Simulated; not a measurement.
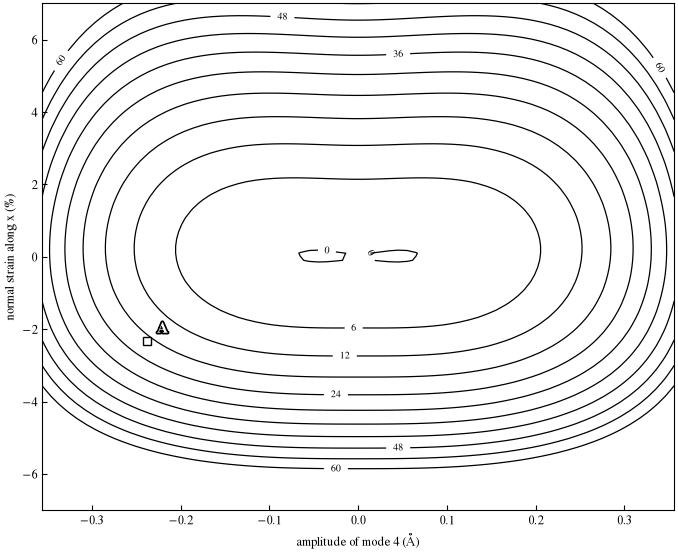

GaSb (Immm, No. 71; 2 atoms in the cell). The energy is mapped over a normal mode and a strain (zone-centre modes of the 2-atom cell of this scan) (x along [1 0 0], y along [0 1 0], z along [0 0 1] of the conventional cell). Coordinates scanned: (1) amplitude of mode 4 (3 cm⁻¹), largest displacement in the unstrained cell; (2) normal strain along x. Nothing is relaxed (the pattern is fixed in fractional coordinates). Grid: 7 × 7 points; 28 points were computed and 21 follow by symmetry. Points are written as (first, second). Energies are in meV per cell, from the lowest grid point. Theory: DFT PBEsol, scalar-relativistic, plane waves, PAW. Settings: cutoff 420 eV, k-mesh 16×16×16, gaussian smearing 0.15 eV, no spin polarisation.

In the figure: contour lines labelled in meV (none above 60), the point A. Between grid points the surface is interpolated.

> Which way does the force act at A, and how strong is it?

A, at (−0.237 Å, −2.33 %), is not a stationary point. The computed force is 147 meV for each Å towards larger values of the first coordinate and 7.8 meV for each 1 % towards larger values of normal strain along x.

PAW datasets: the set soft_1.

Cost: the run behind this (2 atoms in its input) took 22 min on 2 threads of Arm Neoverse N1. Command: `dft run input.yaml --threads 2 --pin off --max-ram 4096MiB --backend cpu --events-out ev --progress --plain --runs-dir out`. The host was shared with other jobs. The program was a development build.
